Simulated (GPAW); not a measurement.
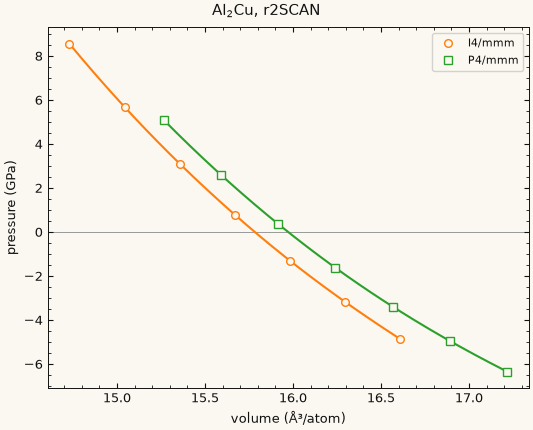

The figure shows the pressure against volume, with one curve for each structure, for Al₂Cu.

How it was computed, with GPAW 26.7.0: PAW DFT in plane waves, on a grid or in atomic orbitals, no spin polarisation; energies at scaled volumes of the given cell, shape and fractions fixed, counted from the fit's minimum, third-order Birch-Murnaghan fit. Level: r2SCAN.

occupations Fermi–Dirac; smearing width 0.05 eV; potentials GPAW PAW data sets (gpaw data 1.2.1); wave cutoff 600 eV.

Settings that differ: I4/mmm: k mesh 8×8×8; P4/mmm: k mesh 7×7×9.

Give the values behind the plot as a table.

I4/mmm:
```csv
volume (Å³/atom),pressure (GPa)
14.73,8.55
15.04,5.68
15.36,3.10
15.67,0.78
15.98,-1.31
16.30,-3.18
16.61,-4.87
```

P4/mmm:
```csv
volume (Å³/atom),pressure (GPa)
15.27,5.08
15.59,2.59
15.92,0.36
16.24,-1.63
16.57,-3.39
16.89,-4.95
17.22,-6.34
```

Caveats: the atomic fractions, and in a volume scan the shape, are frozen while scaling, which makes layered, chain and framework solids too stiff.

Of two timed runs behind this (r2SCAN equation of state; inputs of 3 atoms), the shorter needed 3.4 min of wall time and the longer 13 min, on 1 to 4 threads or MPI ranks of Arm Neoverse V1 or Arm Neoverse V2. The hosts were shared with other jobs, which can slow a run.
